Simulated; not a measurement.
**Geometry relaxation of LaNi2Sn2 (part 1 of 2)**

System: LaNi2Sn2 (P4/nmm, 10 atoms in the cell).
Method: DFT PBEsol, scalar-relativistic, plane waves, PAW, no spin polarisation.

The structure derives from a Materials Project entry. Figures and captions count atoms from 1; the log counts them from 0 in places.

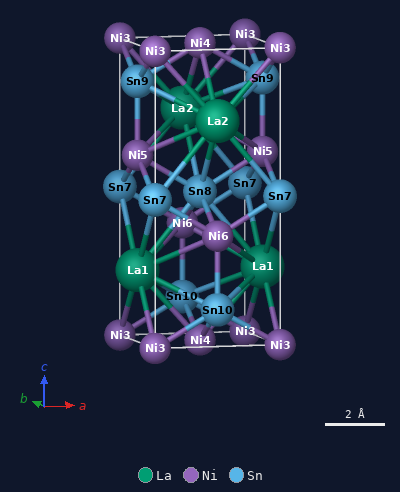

Fig. 1: The structure as given in the input (ball-and-stick view of the cell of the calculation, seen slightly off an axis; atoms are numbered from 1 in the order of the input). An atom can appear more than once, as a periodic image.

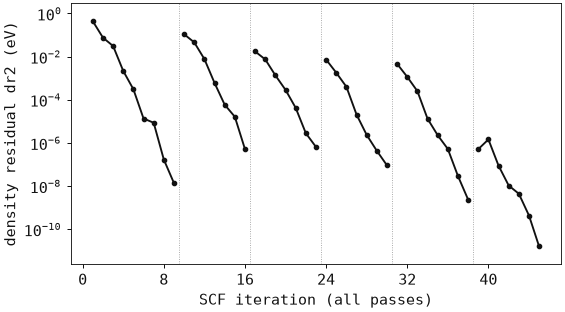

Fig. 2: Convergence of the self-consistent field: density residual dr2 against the SCF iteration. The dotted lines part the SCF passes of the relaxation: geometry steps, rejected trials and re-solves on a re-selected basis. The 6 passes take 7 to 9 iterations each, 45 in all.

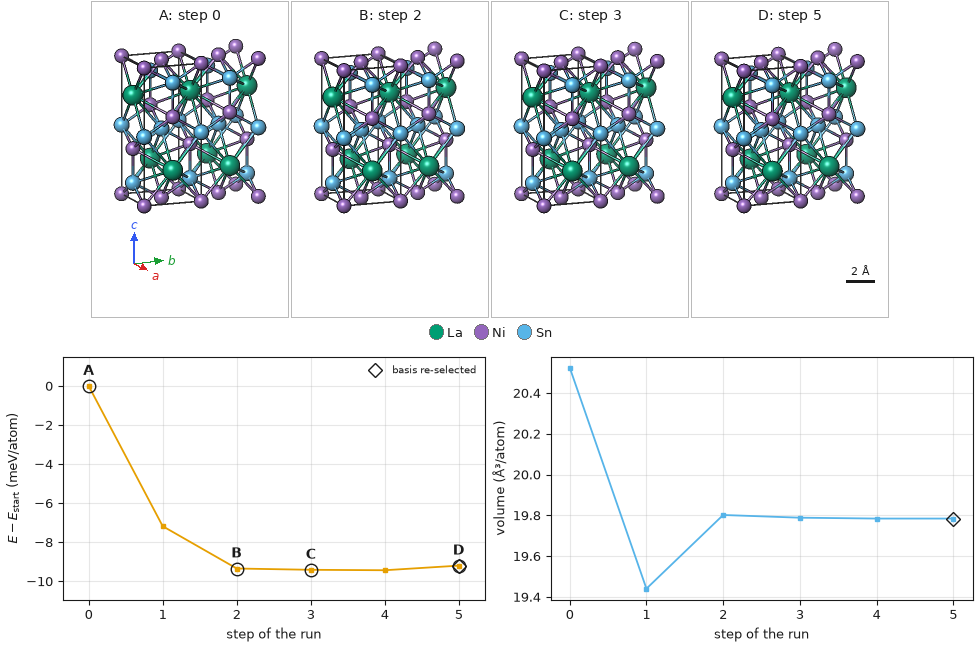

Fig. 3: Frames of the relaxation (ball-and-stick view of the cell of the calculation, repeated 1 × 2 × 1, seen slightly off an axis) above the curves, on which the letters mark them (the first geometry is step 0 here and step 1 in the log).

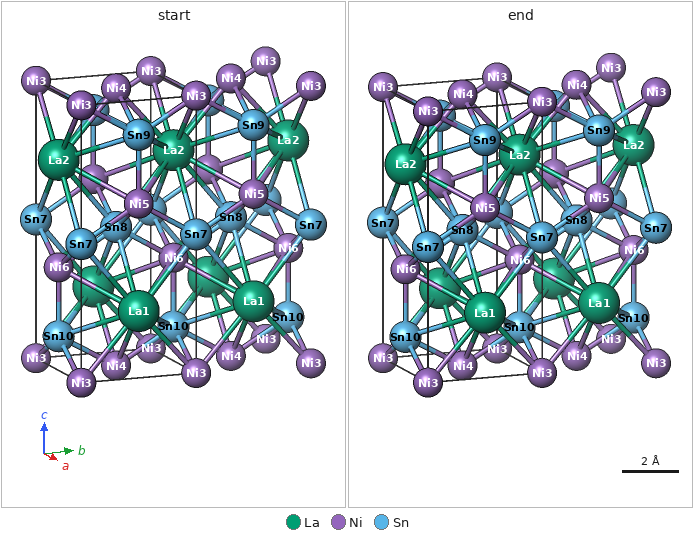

Fig. 4: Before (left) and after (right) the relaxation, at one scale (ball-and-stick view of the cell of the calculation, repeated 1 × 2 × 1, seen slightly off an axis). The largest moves relative to the cell, 0.012 Å, are those of Ni5 and Ni6. Largest moves by element: Ni 0.012 Å, La 0.009 Å, Sn 0.001 Å. Cell: a = b 4.468 → 4.437 Å (−0.7 %), c 10.280 → 10.048 Å (−2.3 %). Volume −3.6 %. Among the contacts that change: La1–Sn9 3.746 → 3.653 Å, La1–Ni3 3.335 → 3.277 Å, La1–Sn7 3.477 → 3.427 Å, Ni5–Sn9 2.552 → 2.505 Å. The space group stays P4/nmm (No. 129). Over 4 geometry steps the energy falls by 9.4 meV per atom. Largest force component: 0.037 eV/Å at the start, 0.0014 eV/Å at the end. The pressure goes from −3.59 to 0.00 GPa. A last SCF at the same geometry on a re-selected plane-wave basis shifts the energy by +0.2 meV per atom. (Atoms are counted from 1 in the order of the input.)

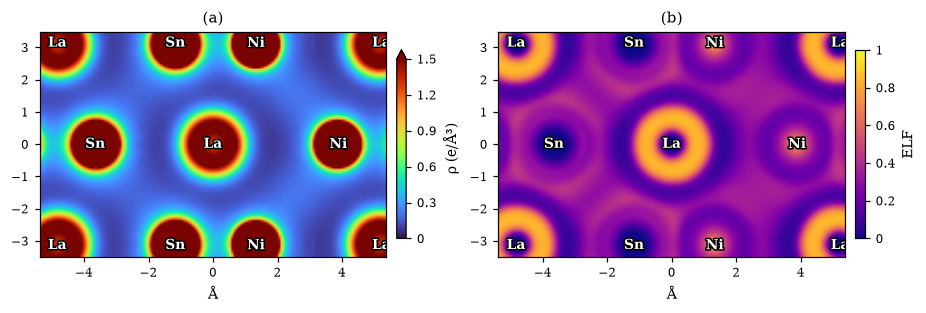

Fig. 5: (a) valence electron density; (b) electron localisation function on the (110) plane of the conventional cell. The section cuts through La, Ni and Sn sites. Ni–Sn (2.51 Å): ρ is about 0.4 e/Å³ halfway; the ELF is about 0.35 at the midpoint; no shared electron pair. La–Sn (3.35 Å): ρ is about 0.15 e/Å³ halfway; the ELF is about 0.15 at the midpoint; no shared electron pair. La–Ni (3.41 Å): ρ is about 0.13 e/Å³ halfway; the ELF is about 0.15 at the midpoint; no localised pair between them. La–Sn (3.65 Å): ρ is about 0.1 e/Å³ halfway; the ELF is about 0.10 at the midpoint (no localised pair between them). Away from the nuclei the density in this plane falls to 0.08 e/Å³ at its lowest. The strong features right at La and Ni lie inside the PAW spheres (semicore, d or f shells) and say nothing about bonding. The fields are those of the smooth PAW valence density.

The input and output of the run follow.

The input
```yaml
crystal:
  lattice:
    - [4.46825277, 0.0, 0.0]
    - [0.0, 4.46825277, 0.0]
    - [0.0, 0.0, 10.2803593]
  atoms:
    - { symbol: La, position: [0.0, 0.5, 0.24087628] }
    - { symbol: La, position: [0.5, 0.0, 0.75912372] }
    - { symbol: Ni, position: [0.0, 0.0, 0.0] }
    - { symbol: Ni, position: [0.5, 0.5, 0.0] }
    - { symbol: Ni, position: [0.0, 0.5, 0.6282841] }
    - { symbol: Ni, position: [0.5, 0.0, 0.3717159] }
    - { symbol: Sn, position: [0.0, 0.0, 0.5] }
    - { symbol: Sn, position: [0.5, 0.5, 0.5] }
    - { symbol: Sn, position: [0.0, 0.5, 0.87653857] }
    - { symbol: Sn, position: [0.5, 0.0, 0.12346143] }
basis:
  ecutwfc: 420
kpoints:
  mp_grid: { grid: [8, 8, 4] }
hamiltonian:
  xc: pbesol
scf:
  occupations: { method: gaussian, width: 0.05 }
output:
  forces: true
  stress: true
  eigenvalues: true
  write_density: true
  write_potential: true
  elf: true
  volumetric_format: npy
relax:
  adjacent_minimum: "off"
  f_tol: 0.005
  max_steps: 80
  cell: { stress_tol: 0.05 }
```

Command:
```bash
dft run input.yaml --threads 8 --pin off --max-ram 14336MiB --backend cpu --events-out ev --progress --plain --runs-dir out
```

Output
```
Engine: dft, aarch64-unknown-linux-gnu
Pseudopotentials: kind: paw
Pseudopotential: La, paw, valence charge 11, recommended cutoff 420 eV (normal), La.paw
Pseudopotential: Ni, paw, valence charge 18, recommended cutoff 420 eV (normal), Ni.paw
Pseudopotential: Sn, paw, valence charge 14, recommended cutoff 420 eV (normal), Sn.paw
Functional definition: PBEsol
  exchange = pbesol_x
  correlation = pbesol_c
Crystal: 10 atoms, lattice volume = 205.250 Å³
Basis set: ecut = 420 eV, 4019 PW (Γ), exchange–correlation on 60×60×144 points (8 copies of the dense FFT grid, shifted against one another)
Bands: 90, of which v1, the nominal top of the filled ones, is band 75 counted from 1 (74 counted from 0)
Symmetry: 16 space group operations
Space group: P4/nmm (ITA 129), of the structure as read, at distance tolerance 5.9e-5 Å
k-points: 45 of 256
Non-local potential: La, projectors of the file, l = 0: 3, l = 1: 2, l = 2: 2, l = 3: 3
Non-local potential: Ni, projectors of the file, l = 0: 3, l = 1: 2, l = 2: 3, l = 3: 1
Non-local potential: Sn, projectors of the file, l = 0: 2, l = 1: 2, l = 2: 2, l = 3: 2
PAW form: soft (Blöchl's): semilocal exchange-correlation on the pseudo side does not see the compensation charge
PAW frozen core: La, regenerated for the run's functional, and the local potential with it (the file was generated under x = pbe(κ = 0.804, μ = 0.2195149727645171), c = pbe(β = 0.06672455060314922))
PAW frozen core: Ni, regenerated for the run's functional, and the local potential with it (the file was generated under x = pbe(κ = 0.804, μ = 0.2195149727645171), c = pbe(β = 0.06672455060314922))
PAW frozen core: Sn, regenerated for the run's functional, and the local potential with it (the file was generated under x = pbe(κ = 0.804, μ = 0.2195149727645171), c = pbe(β = 0.06672455060314922))
PAW one-centre angular grid: La, 590 points (default); XC on 64 Gauss nodes
PAW one-centre angular grid: Ni, 590 points (default); XC on 64 Gauss nodes
PAW one-centre angular grid: Sn, 590 points (default); XC on 64 Gauss nodes
Initial density: superposition of atomic densities (neutral atoms: chi_scale 0, normalization atom), corrected by the library's trained network
Initial wavefunctions: pseudopotential atomic-orbital guess
Functional: x = pbesol(κ = 0.804, μ = 0.12345679012345678), c = pbesol(β = 0.046)
SCF iter   1: F=—  HF=-59347.451219 eV  |F-HF|=—  |Δ(HF+E_count)|=         —  Δρ=1.41e-2  dr2=4.32e-1  ethr=1.77e-3  ⟨swp⟩=6.2  Hψ=15262  notcnv=0
preconditioner: auto → Kerker (q_TF=auto, 2.589 Å⁻¹)  [metal: Δε(μ)=0.026 eV  Ē_g=12.139 eV  σ=0.050 eV  W_gap=0.28  n_scr=56 (ndim 8)  ℏωp=27.7 eV  f_vac=0.000  D(μ)=9.97/eV (n_scr^D=84)]
SCF iter   2: F=—  HF=-59347.418970 eV  |F-HF|=—  |Δ(HF+E_count)|=   3.22e-2  Δρ=2.74e-3  dr2=7.51e-2  ethr=2.88e-4  ⟨swp⟩=2.1  Hψ=5411  notcnv=0  defer=178
SCF iter   3: F=—  HF=-59347.414225 eV  |F-HF|=—  |Δ(HF+E_count)|=   4.74e-3  Δρ=1.38e-3  dr2=3.08e-2  ethr=5.01e-5  ⟨swp⟩=2.0  Hψ=6058  notcnv=0  defer=204
SCF iter   4: F=—  HF=-59347.411861 eV  |F-HF|=—  |Δ(HF+E_count)|=   2.36e-3  Δρ=3.92e-4  dr2=2.15e-3  ethr=2.06e-5  ⟨swp⟩=1.8  Hψ=4461  notcnv=0  defer=204
SCF iter   5: F=—  HF=-59347.411674 eV  |F-HF|=—  |Δ(HF+E_count)|=   1.87e-4  Δρ=3.05e-4  dr2=3.04e-4  ethr=1.43e-6  ⟨swp⟩=2.0  Hψ=6005  notcnv=0  defer=204
SCF iter   6: F=—  HF=-59347.411654 eV  |F-HF|=—  |Δ(HF+E_count)|=   2.02e-5  Δρ=8.51e-5  dr2=1.34e-5  ethr=2.03e-7  ⟨swp⟩=1.8  Hψ=5629  notcnv=0  defer=204
SCF iter   7: F=—  HF=-59347.411597 eV  |F-HF|=—  |Δ(HF+E_count)|=   5.73e-5  Δρ=5.30e-5  dr2=8.54e-6  ethr=8.90e-9  ⟨swp⟩=2.1  Hψ=6502  notcnv=0  defer=277
SCF iter   8: F=—  HF=-59347.411596 eV  |F-HF|=—  |Δ(HF+E_count)|=   7.14e-7  Δρ=6.55e-6  dr2=1.68e-7  ethr=5.69e-9  ⟨swp⟩=1.6  Hψ=4008  notcnv=0  defer=277
SCF iter   9: F=-59347.411596 eV  HF=-59347.411596 eV  |F-HF|=1.03e-8  |Δ(HF+E_count)|=   7.81e-9  Δρ=2.34e-6  dr2=1.36e-8  ethr=6.67e-11  ⟨swp⟩=14.5  Hψ=35395  notcnv=0
SCF 1 converged in 9 iterations: F = -59347.411596 eV  dr2 = 1.36e-8
  greatest PAW one-centre occupation: 1.001 electrons in one spin orbital (limit 2), on the Ni atom at site 3 (counted from 0), in its partial waves of l = 1
relax step   1: F+E_penalty+E_count = -59347.41159594 eV  Δ(F+E_penalty+E_count) = +0.000e0 eV  max|allowed force component| = 3.716e-2 eV/Å  Δτ_max = 0.0000 Å  P = -3.595 GPa  Ω = 205.250 Å³  (9 SCF iters, dr2 threshold 1.00e-7 eV, accepted)
Crystal: 10 atoms, lattice volume = 194.408 Å³
Basis set: ecut = 420 eV, 3865 PW (Γ), exchange–correlation on 60×60×144 points (8 copies of the dense FFT grid, shifted against one another)
Initial density: handed on by an earlier stage of this run
Initial wavefunctions: those handed on with the density
iter 1 solved again at ethr=6.85e-5 eV; its pass at ethr=3.10e-3 eV (dr2=1.03e-1 eV) is discarded
SCF iter   1: F=—  HF=-59347.500031 eV  |F-HF|=—  |Δ(HF+E_count)|=         —  Δρ=4.31e-3  dr2=1.08e-1  ethr=6.85e-5  ⟨swp⟩=2.0  Hψ=18698  notcnv=0  defer=5
preconditioner: auto → Kerker (q_TF=auto, 2.613 Å⁻¹)  [metal: Δε(μ)=0.026 eV  Ē_g=12.311 eV  σ=0.050 eV  W_gap=0.28  n_scr=56 (ndim 8)  ℏωp=28.4 eV  f_vac=0.000  D(μ)=9.65/eV (n_scr^D=84)]
SCF iter   2: F=—  HF=-59347.490576 eV  |F-HF|=—  |Δ(HF+E_count)|=   9.46e-3  Δρ=1.99e-3  dr2=4.55e-2  ethr=6.85e-5  ⟨swp⟩=2.4  Hψ=4561  notcnv=0  defer=5
SCF iter   3: F=—  HF=-59347.484490 eV  |F-HF|=—  |Δ(HF+E_count)|=   6.09e-3  Δρ=1.31e-3  dr2=7.64e-3  ethr=3.04e-5  ⟨swp⟩=2.2  Hψ=6157  notcnv=0
SCF iter   4: F=—  HF=-59347.483446 eV  |F-HF|=—  |Δ(HF+E_count)|=   1.04e-3  Δρ=4.97e-4  dr2=5.98e-4  ethr=5.10e-6  ⟨swp⟩=2.0  Hψ=7192  notcnv=0
SCF iter   5: F=—  HF=-59347.483378 eV  |F-HF|=—  |Δ(HF+E_count)|=   6.79e-5  Δρ=1.17e-4  dr2=5.86e-5  ethr=3.99e-7  ⟨swp⟩=2.0  Hψ=6173  notcnv=0
SCF iter   6: F=—  HF=-59347.483373 eV  |F-HF|=—  |Δ(HF+E_count)|=   4.86e-6  Δρ=6.11e-5  dr2=1.62e-5  ethr=3.91e-8  ⟨swp⟩=2.1  Hψ=6103  notcnv=0
SCF iter   7: F=-59347.483371 eV  HF=-59347.483372 eV  |F-HF|=4.90e-7  |Δ(HF+E_count)|=   1.70e-6  Δρ=1.79e-5  dr2=5.11e-7  ethr=6.67e-10  ⟨swp⟩=14.9  Hψ=40522  notcnv=0
SCF 2 converged in 7 iterations: F = -59347.483371 eV  dr2 = 5.11e-7
relax step   2: F+E_penalty+E_count = -59347.48337105 eV  Δ(F+E_penalty+E_count) = -7.178e-2 eV  max|allowed force component| = 2.456e-2 eV/Å  Δτ_max = 0.0084 Å  P = +1.903 GPa  Ω = 194.408 Å³  energy of the carried Pulay correction = +3.373e-3 eV  (7 SCF iters, dr2 threshold 1.00e-6 eV, accepted)
Crystal: 10 atoms, lattice volume = 198.021 Å³
Basis set: ecut = 420 eV, 3897 PW (Γ), exchange–correlation on 60×60×144 points (8 copies of the dense FFT grid, shifted against one another)
iter 1 solved again at ethr=1.12e-5 eV; its pass at ethr=3.10e-3 eV (dr2=1.68e-2 eV) is discarded
SCF iter   1: F=—  HF=-59347.508492 eV  |F-HF|=—  |Δ(HF+E_count)|=         —  Δρ=2.11e-3  dr2=1.72e-2  ethr=1.12e-5  ⟨swp⟩=2.0  Hψ=20322  notcnv=0
preconditioner: auto → Kerker (q_TF=auto, 2.605 Å⁻¹)  [metal: Δε(μ)=0.002 eV  Ē_g=12.350 eV  σ=0.050 eV  W_gap=0.02  n_scr=56 (ndim 8)  ℏωp=28.2 eV  f_vac=0.000  D(μ)=10.04/eV (n_scr^D=84)]
SCF iter   2: F=—  HF=-59347.506496 eV  |F-HF|=—  |Δ(HF+E_count)|=   2.00e-3  Δρ=8.60e-4  dr2=7.37e-3  ethr=1.12e-5  ⟨swp⟩=1.0  Hψ=4053  notcnv=0
SCF iter   3: F=—  HF=-59347.505287 eV  |F-HF|=—  |Δ(HF+E_count)|=   1.21e-3  Δρ=4.47e-4  dr2=1.34e-3  ethr=4.92e-6  ⟨swp⟩=2.0  Hψ=5354  notcnv=0
SCF iter   4: F=—  HF=-59347.505081 eV  |F-HF|=—  |Δ(HF+E_count)|=   2.06e-4  Δρ=3.67e-4  dr2=2.85e-4  ethr=8.96e-7  ⟨swp⟩=2.0  Hψ=6159  notcnv=0
SCF iter   5: F=—  HF=-59347.505023 eV  |F-HF|=—  |Δ(HF+E_count)|=   5.77e-5  Δρ=1.05e-4  dr2=4.19e-5  ethr=1.90e-7  ⟨swp⟩=2.0  Hψ=6848  notcnv=0
SCF iter   6: F=—  HF=-59347.505021 eV  |F-HF|=—  |Δ(HF+E_count)|=   1.69e-6  Δρ=3.41e-5  dr2=2.80e-6  ethr=2.79e-8  ⟨swp⟩=1.4  Hψ=4386  notcnv=0
SCF iter   7: F=-59347.505020 eV  HF=-59347.505021 eV  |F-HF|=6.13e-7  |Δ(HF+E_count)|=   3.75e-7  Δρ=1.44e-5  dr2=6.45e-7  ethr=6.67e-10  ⟨swp⟩=16.0  Hψ=40504  notcnv=0
SCF 3 converged in 7 iterations: F = -59347.505020 eV  dr2 = 6.45e-7
  Residual-converged pass: ⟨swp⟩=1.0  Hψ=4231  notcnv=0  max |occ|·‖R‖ = 7.1e-9 eV (tolerance 1.0e-8 eV)  dr2=6.45e-7  dr2_onsite=1.55e-7  max |Δocc| = 8.9e-11
relax step   3: F+E_penalty+E_count = -59347.50502026 eV  Δ(F+E_penalty+E_count) = -2.165e-2 eV  max|allowed force component| = 2.212e-2 eV/Å  Δτ_max = 0.0081 Å  P = -0.106 GPa  Ω = 198.021 Å³  energy of the carried Pulay correction = +2.229e-3 eV  (7 SCF iters, dr2 threshold 1.00e-6 eV, accepted)
Crystal: 10 atoms, lattice volume = 197.888 Å³
Basis set: ecut = 420 eV, 3921 PW (Γ), exchange–correlation on 60×60×144 points (8 copies of the dense FFT grid, shifted against one another)
iter 1 solved again at ethr=4.79e-6 eV; its pass at ethr=3.10e-3 eV (dr2=7.18e-3 eV) is discarded
SCF iter   1: F=—  HF=-59347.506015 eV  |F-HF|=—  |Δ(HF+E_count)|=         —  Δρ=1.28e-3  dr2=7.23e-3  ethr=4.79e-6  ⟨swp⟩=2.7  Hψ=17099  notcnv=0
preconditioner: auto → Kerker (q_TF=auto, 2.605 Å⁻¹)  [metal: Δε(μ)=0.008 eV  Ē_g=12.324 eV  σ=0.050 eV  W_gap=0.09  n_scr=56 (ndim 8)  ℏωp=28.2 eV  f_vac=0.000  D(μ)=10.44/eV (n_scr^D=84)]
SCF iter   2: F=—  HF=-59347.505816 eV  |F-HF|=—  |Δ(HF+E_count)|=   2.00e-4  Δρ=4.04e-4  dr2=1.78e-3  ethr=4.79e-6  ⟨swp⟩=1.0  Hψ=4050  notcnv=0
SCF iter   3: F=—  HF=-59347.505721 eV  |F-HF|=—  |Δ(HF+E_count)|=   9.42e-5  Δρ=2.21e-4  dr2=3.96e-4  ethr=1.19e-6  ⟨swp⟩=1.0  Hψ=4053  notcnv=0
SCF iter   4: F=—  HF=-59347.505696 eV  |F-HF|=—  |Δ(HF+E_count)|=   2.52e-5  Δρ=1.04e-4  dr2=2.04e-5  ethr=2.64e-7  ⟨swp⟩=1.9  Hψ=5026  notcnv=0
SCF iter   5: F=—  HF=-59347.505683 eV  |F-HF|=—  |Δ(HF+E_count)|=   1.30e-5  Δρ=3.33e-5  dr2=2.33e-6  ethr=1.36e-8  ⟨swp⟩=2.0  Hψ=6620  notcnv=0
SCF iter   6: F=—  HF=-59347.505683 eV  |F-HF|=—  |Δ(HF+E_count)|=   6.26e-8  Δρ=1.52e-5  dr2=4.27e-7  ethr=1.56e-9  ⟨swp⟩=2.0  Hψ=5584  notcnv=0
SCF iter   7: F=-59347.505683 eV  HF=-59347.505683 eV  |F-HF|=9.50e-8  |Δ(HF+E_count)|=   3.69e-8  Δρ=8.03e-6  dr2=9.03e-8  ethr=1.11e-10  ⟨swp⟩=14.3  Hψ=37316  notcnv=0
SCF 4 converged in 7 iterations: F = -59347.505683 eV  dr2 = 9.03e-8
relax step   4: F+E_penalty+E_count = -59347.50568300 eV  Δ(F+E_penalty+E_count) = -6.627e-4 eV  max|allowed force component| = 1.637e-2 eV/Å  Δτ_max = 0.0032 Å  P = -0.028 GPa  Ω = 197.888 Å³  energy of the carried Pulay correction = +2.270e-3 eV  (7 SCF iters, dr2 threshold 1.66e-7 eV, accepted)
Crystal: 10 atoms, lattice volume = 197.846 Å³
iter 1 solved again at ethr=3.03e-6 eV; its pass at ethr=3.10e-3 eV (dr2=4.54e-3 eV) is discarded
```

Run time: the PBEsol cell relaxation behind this (10 atoms in its input) needed 49 s (wall time) on 8 threads of Arm Neoverse V2, with a peak memory of 1.5 GiB. The host was shared, and the program was a development build.
